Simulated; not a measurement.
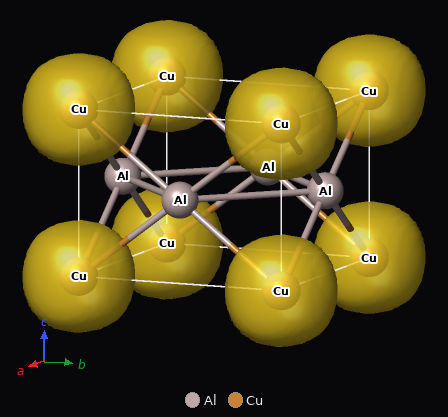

*Al2Cu. Isosurface of the valence electron density at 0.4 e/Å³ (yellow), seen slightly off an axis. Sticks mark near contacts.*

Space group P4/mmm; a cell that goes back to a database of computed crystals (as listed there, or changed since), not necessarily the ambient phase; computed without spin polarisation.

All numbers below come from DFT PBEsol, scalar-relativistic, plane waves, PAW.

The density is the valence pseudo-density of a PAW calculation; it isn't the true density close to the nuclei.

**What does this surface tell about the bonding?**

At this value the density breaks into separate islands; it holds about 70 % of the electrons treated as valence (semicore included). It bridges none of the near contacts. It is pinched off along the sampled Al–Cu (2.49 Å) and Al–Al (2.80 Å) contacts. On the grid the lowest density along these lines, outside the cores, is 0.26 e/Å³ (Al–Cu, 2.49 Å) and 0.22 e/Å³ (Al–Al, 2.80 Å).

**Metal or insulator at this level of theory?**

It is gapless in this calculation (a metal or semimetal).

Time and hardware: the PBEsol single point behind this (3 atoms in its input) took 22 s on one thread of Arm Neoverse V2, with a peak memory of 0.48 GiB. Launch command: `dft run input.yaml --threads 1 --pin off --max-ram 2560MiB --backend cpu --events-out ev --progress --plain --runs-dir out`. The host was shared with other jobs. The program was a development build.
